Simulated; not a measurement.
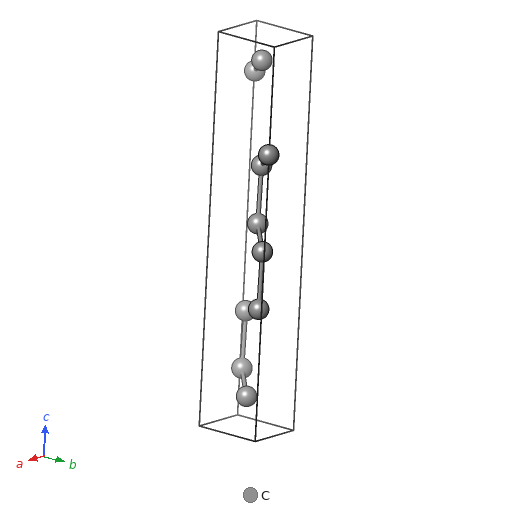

System: C, space group R-3m (No. 166). The picture shows the cell.

Structure:
```
CELL_PARAMETERS angstrom
-2.49129 0.00000 0.00000
-1.24565 -2.15752 0.00000
1.24565 0.71917 10.25388
ATOMIC_POSITIONS crystal
C 0.02482 0.02482 0.87416
C 0.97518 0.97518 0.72524
C 0.10870 0.10870 0.12579
C 0.89130 0.89130 0.47361
C 0.15837 0.15837 0.27480
C 0.84163 0.84163 0.32460
C 0.37486 0.37486 0.92429
C 0.62514 0.62514 0.67511
C 0.42532 0.42532 0.07567
C 0.57468 0.57468 0.52373
```

Computed with an electronic-structure code: rigid slide of a crystal across a plane by tilting cell vector c, one fault a cell, unrelaxed, by plane-wave density functional theory with PAW datasets, free energies less that of the undisturbed cell; scalar-relativistic. Level: LDA, no spin polarisation.

- wave cutoff: 420 eV
- k mesh: 10×10×3
- occupations: Gaussian
- smearing width: 0.05 eV
- k shift: (0, 0, 0) (mesh steps)
- start: relaxed
- height of the cut: 0 (fraction of cell vector c)
- slip vector: (1, 0) (multiples of cell vectors a and b)

The points at slip 0.6, 0.7, 0.8 and 0.9 follow from computed ones by symmetry.

What does the calculation give for the fault energy and shear traction against slip? The slip takes the values 0.0, 0.1, 0.2, 0.3, 0.4, 0.5, 0.6, 0.7, 0.8, 0.9.

The highest fault energy among the points, a lower bound to the barrier to rigid slip along this vector, is 12500 mJ/m² at slip 0.5; no local minimum, hence no metastable fault, shows among the points. The shear traction goes from 0 GPa at slip 0.0 to −56 GPa at 0.9, not monotonically, with a high of 150 GPa at 0.3 and a low of −150 GPa at 0.7. The spacing at cut is 1.55 Å.

```json
{"slip (fraction of the slip vector)": "0.0", "fault energy (mJ/m²)": "0.0", "shear traction (GPa)": "0"}
{"slip (fraction of the slip vector)": "0.1", "fault energy (mJ/m²)": "698.2", "shear traction (GPa)": "56"}
{"slip (fraction of the slip vector)": "0.2", "fault energy (mJ/m²)": "2780.9", "shear traction (GPa)": "110"}
{"slip (fraction of the slip vector)": "0.3", "fault energy (mJ/m²)": "6073.5", "shear traction (GPa)": "150"}
{"slip (fraction of the slip vector)": "0.4", "fault energy (mJ/m²)": "9937.2", "shear traction (GPa)": "150"}
{"slip (fraction of the slip vector)": "0.5", "fault energy (mJ/m²)": "12467.6", "shear traction (GPa)": "0"}
{"slip (fraction of the slip vector)": "0.6", "fault energy (mJ/m²)": "9937.2", "shear traction (GPa)": "-150"}
{"slip (fraction of the slip vector)": "0.7", "fault energy (mJ/m²)": "6073.5", "shear traction (GPa)": "-150"}
{"slip (fraction of the slip vector)": "0.8", "fault energy (mJ/m²)": "2780.9", "shear traction (GPa)": "-110"}
{"slip (fraction of the slip vector)": "0.9", "fault energy (mJ/m²)": "698.2", "shear traction (GPa)": "-56"}
```

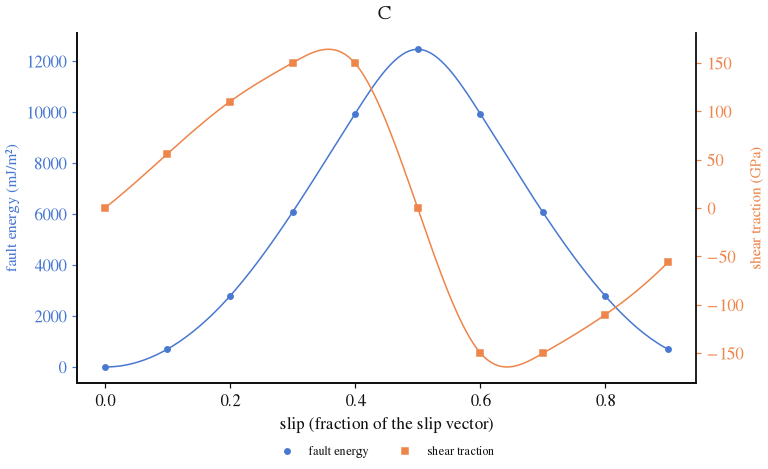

Limits of the calculation: gap closes along the scan on a mesh chosen for the insulator; odd k mesh can miss points on the zone edge.

Timing: 6 of the runs behind this (LDA single point; inputs of 10 atoms) needed 3.5 to 7.5 s of wall time each (median 6.6 s), on 2 threads of Intel Xeon Platinum 8259CL (Skylake/Cascade Lake). Launch command: `dft run input.yaml --threads 2 --pin off --max-ram 5120MiB --backend cpu --events-out ev --progress --plain --runs-dir out`. The hosts were shared, and the program was a development build.
